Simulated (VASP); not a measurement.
**LaAs: 7 runs along one coordinate**

System: LaAs (P4/mmm, 2 atoms in the cell).
Method: Kohn-Sham DFT of a periodic cell, PBE, VASP PAW PBE potentials, recommended, no spin polarisation (VASP 6.6.1).

The 7 runs differ only in the geometry, by an even scaling of the cell at fixed fractional positions. The structure derives from a Materials Project entry.

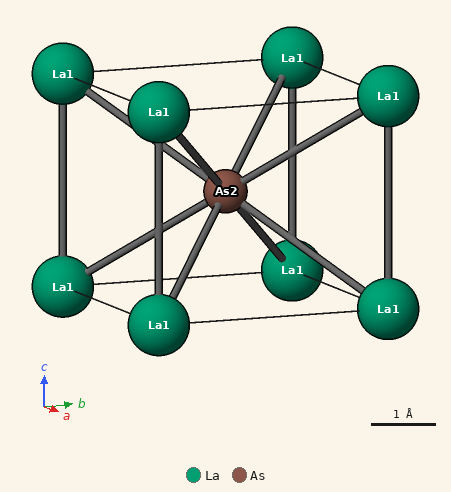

Figure 1. The structure of run 4 (ball-and-stick view of the cell of the calculation, seen slightly off an axis; atoms are numbered from 1 in the order of the input).

### INCAR of run 4
```
SYSTEM = LaAs
PREC = Accurate
ENCUT = 520
EDIFF = 1E-7
ISMEAR = -1
SIGMA = 0.05
LREAL = .FALSE.
LASPH = .TRUE.
NELM = 100
ALGO = Normal
ISIF = 2
LWAVE = .FALSE.
LCHARG = .FALSE.
GGA = PE
NBANDS = 15
```

### KPOINTS of run 4
```
regular mesh
0
G
  7 7 8
  0 0 0
```

### POSCAR of run 4
```
LaAs
1.0
    3.9011810000      0.0000000000      0.0000000000
    0.0000000000      3.9011810000      0.0000000000
    0.0000000000      0.0000000000      3.3887170000
La As
1 1
Direct
    0.0000000000      0.0000000000      0.0000000000
    0.5000000000      0.5000000000      0.5000000000
```

Command:
```bash
cat potpaw_PBE.64/La/POTCAR potpaw_PBE.64/As/POTCAR > POTCAR
mpirun -np 1 vasp_std > vasp.out
```

Run 6 has the same physical settings and fractional positions; its lattice vectors (Å) are:
```
   3.952518    0.000000    0.000000
   0.000000    3.952518    0.000000
   0.000000    0.000000    3.433310
```

### Results, with one run withheld

| run | volume per atom (Å³) | free energy per atom, from the lowest run given (meV) | pressure (GPa) |
| --- | --- | --- | --- |
| 1 | 24.240 | 21.82 | 4.72 |
| 2 | 24.755 | 9.40 | 2.99 |
| 3 | 25.271 | 2.30 | 1.42 |
| 4 | 25.787 | 0.00 | 0.01 |
| 5 | 26.303 | 2.04 | −1.27 |
| 6 | 26.818 | ? | ? |
| 7 | 27.334 | 17.48 | −3.47 |

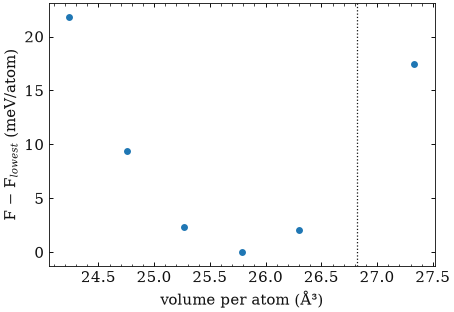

Figure 2. Free energy per atom of the runs given; the dotted line marks run 6.

Estimate the energy of run 6 from the others.

A cubic polynomial in V^(−2/3) (the Birch–Murnaghan form), fitted to the 6 runs given, misses them by under 0.01 meV per atom. With x = V^(−2/3) − 0.11518 Å⁻², it reads F = 0.36687 + 1169.4 x + 9.2885e+05 x² + 5.3463e+05 x³ (meV per atom). At run 6 it gives 7.99 meV per atom, and the run itself gives 7.99. The slope of the fit gives a pressure −dF/dV of −2.42 GPa there, and the run prints −2.43 GPa. The fit has its minimum at 25.793 Å³ per atom, where V d²F/dV² gives 67.2 GPa. Cell shape and fractional positions are held, so this is the stiffness under even scaling; the relaxed bulk modulus wasn't computed.

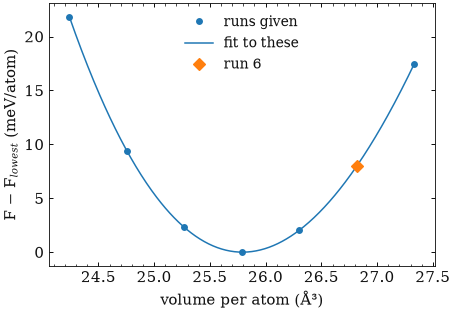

Figure 3. The fit and the withheld run.

### OSZICAR and lines of OUTCAR (run 6)
```
N       E                     dE             d eps       ncg     rms          rms(c)
DAV:   1     0.126988143208E+03    0.12699E+03   -0.57949E+03  1516   0.138E+03
DAV:   2    -0.135095347281E+00   -0.12712E+03   -0.11563E+03  1874   0.199E+02
DAV:   3    -0.113778830894E+02   -0.11243E+02   -0.10924E+02  2125   0.927E+01
DAV:   4    -0.119855936660E+02   -0.60771E+00   -0.58618E+00  2763   0.156E+01
DAV:   5    -0.120062660746E+02   -0.20672E-01   -0.20614E-01  1847   0.273E+00    0.295E+00
DAV:   6    -0.119318246523E+02    0.74441E-01   -0.25842E-01  2735   0.289E+00    0.180E+00
DAV:   7    -0.119253587329E+02    0.64659E-02   -0.38149E-02  2228   0.206E+00    0.910E-01
DAV:   8    -0.119313041396E+02   -0.59454E-02   -0.34476E-02  2394   0.134E+00    0.255E-01
DAV:   9    -0.119315547014E+02   -0.25056E-03   -0.43429E-03  2551   0.788E-01    0.776E-02
DAV:  10    -0.119314732820E+02    0.81419E-04   -0.87137E-04  2728   0.316E-01    0.565E-02
DAV:  11    -0.119314638830E+02    0.93990E-05   -0.80163E-05  2438   0.118E-01    0.689E-03
DAV:  12    -0.119314627991E+02    0.10839E-05   -0.16409E-05  2565   0.211E-02    0.212E-03
DAV:  13    -0.119314625789E+02    0.22015E-06   -0.86590E-07  2306   0.615E-03    0.154E-03
DAV:  14    -0.119314626267E+02   -0.47749E-07   -0.31035E-08  1324   0.190E-03
   1 F= -.11931463E+02 E0= -.11927241E+02  d E =-.844337E-02
[... from OUTCAR:]
  free energy    TOTEN  =       -11.93146263 eV
  energy without entropy =      -11.92301926  energy(sigma->0) =      -11.92724094
 E-fermi :   7.6206     XC(G=0): -10.1076     alpha+bet :-14.7024
  free  energy   TOTEN  =       -11.9314626267 eV
  energy  without entropy=      -11.9230192592  energy(sigma->0) =      -11.92724094
```

Wall times with 2 atoms in the input: PBE single point, 22 s; PBE equation of state (6 runs), 23 to 28 s each. They ran on one MPI rank of Intel Xeon 6975P-C (Granite Rapids). Each time covers all that its run computed. The hosts were shared with other jobs, which can slow a run.
